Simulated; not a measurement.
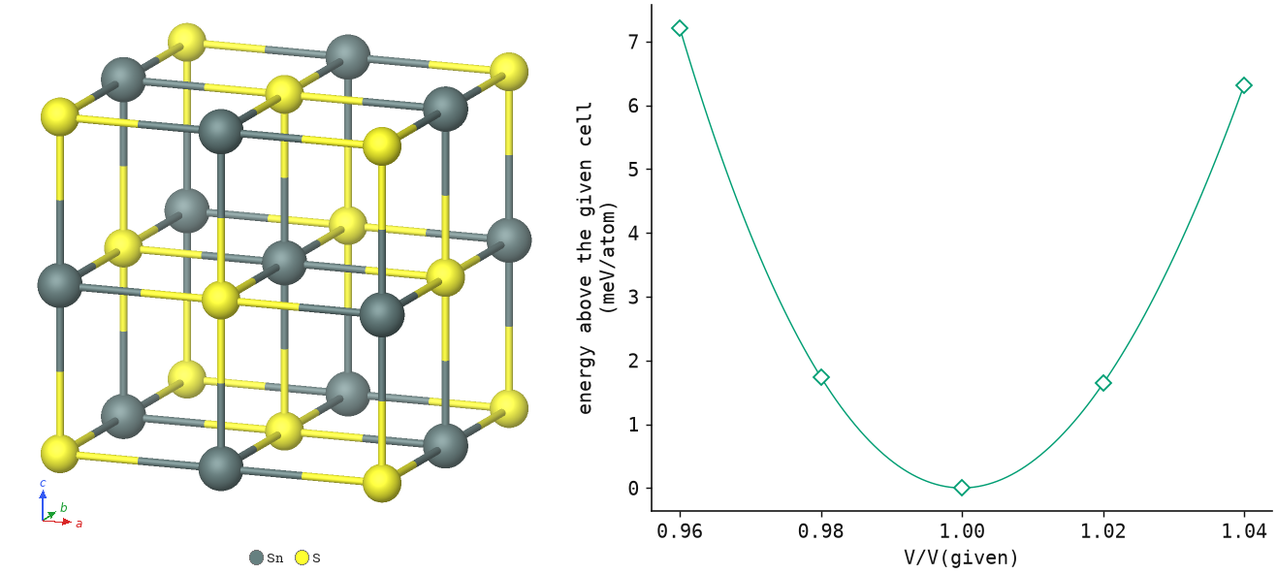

The picture above shows the energy above the given cell against V/V(given) for SnS, space group Fm-3m (No. 225). The conventional cell is drawn beside the plot.

The given structure:
```cif
data_structure
_symmetry_space_group_name_H-M 'P 1'
_symmetry_Int_Tables_number 1
_cell_length_a 4.1357
_cell_length_b 4.1357
_cell_length_c 4.1357
_cell_angle_alpha 60.000
_cell_angle_beta 60.000
_cell_angle_gamma 60.000
_cell_volume 50.02
loop_
_atom_site_label
_atom_site_type_symbol
_atom_site_fract_x
_atom_site_fract_y
_atom_site_fract_z
_atom_site_occupancy
Sn1 Sn 0.50000 0.50000 0.50000 1
S1 S 0.00000 0.00000 0.00000 1
```

Method: plane-wave density functional theory, PAW datasets, Gaussian smearing 0.05 eV: equation of state, the given cell scaled in volume with shape and atoms relaxed at each volume; third-order Birch-Murnaghan fit. Level: PBE, no spin polarisation.

```tsv
setting	value
PAW set	soft_2
wave cutoff	420 eV
k mesh	10×10×10
symmetry use	detected
```

V(given) is 25.01 Å³/atom.

From this curve and the settings, what does the calculation give for the pressure at the same points?

The pressure falls from 2.393 GPa at V/V(given) 0.96 to −1.956 GPa at 1.04, and changes sign near 1.00.

| V/V(given) | pressure (GPa) |
| --- | --- |
| 0.96 | 2.393 |
| 0.98 | 1.135 |
| 1.00 | −0.002 |
| 1.02 | −1.029 |
| 1.04 | −1.956 |

Timing: 5 of the runs behind this (PBE single point; inputs of 2 atoms) needed 0.85 to 6.4 s of wall time each (median 0.87 s), on 2 threads of Arm Neoverse V2. Launch command: `dft run input.yaml --threads 2 --pin off --max-ram 2662MiB --backend cpu --events-out ev --progress --plain --runs-dir out`. The hosts were shared with other jobs. The program was a development build.
